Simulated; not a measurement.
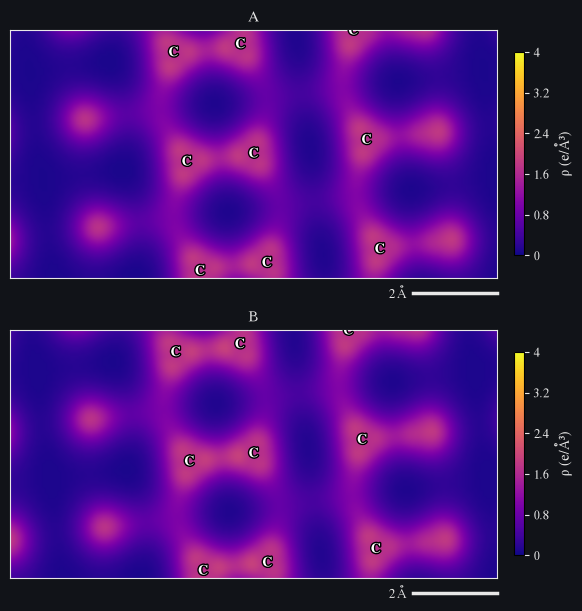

C. The valence pseudo-density of two cells that differ in size and shape, on the (100) plane of each (indices in the axes of the calculation cell), at one length scale and on one colour scale; one has 6.1 and the other 6.4 Å³ an atom.

Space group R-3m.

The calculation used DFT r2SCAN, scalar-relativistic, plane waves, PAW.

The density is the valence pseudo-density of a PAW calculation; it isn't the true density close to the nuclei.

The larger cell:

```yaml
crystal:
  lattice:
    - [2.61179, 0.00000, 0.00000]
    - [-1.30590, 0.75396, 10.74944]
    - [1.30590, -2.26188, 0.00000]
  atoms:
    - { symbol: C, position: [0.02482, 0.07445, 0.02482] }
    - { symbol: C, position: [0.97518, 0.92555, 0.97518] }
    - { symbol: C, position: [0.10870, 0.32609, 0.10870] }
    - { symbol: C, position: [0.89130, 0.67391, 0.89130] }
    - { symbol: C, position: [0.15837, 0.47511, 0.15837] }
    - { symbol: C, position: [0.84163, 0.52489, 0.84163] }
    - { symbol: C, position: [0.37485, 0.12456, 0.37485] }
    - { symbol: C, position: [0.62515, 0.87544, 0.62515] }
    - { symbol: C, position: [0.42533, 0.27600, 0.42533] }
    - { symbol: C, position: [0.57467, 0.72400, 0.57467] }
```

The smaller cell: a = 2.612 Å, b = 10.445 Å, c = 2.612 Å, α = 97.18°, β = 60.00°, γ = 97.18°.

### Which is the denser cell? Describe the effect of the change.

Panel B is the smaller cell, by 4 % in volume. From the larger cell to the smaller, the shortest C–C contact goes from 1.60 to 1.54 Å, and the density at its midpoint from 1.5 to 1.7 e/Å³; the pressure goes from −43 to −30 GPa; the Kohn–Sham gap goes from 4.4 eV to 4.1 eV.

Time and hardware: of two timed runs behind this (r2SCAN single point; inputs of 10 atoms), the shorter took 8.3 s of wall time and the longer 9.7 s, on 2 threads of AMD EPYC 9R45 (Zen 5). Launch command: `dft run input.yaml --threads 2 --pin off --max-ram 5120MiB --backend cpu --events-out ev --progress --plain --runs-dir out`. The hosts were shared with other jobs. The program was a development build.
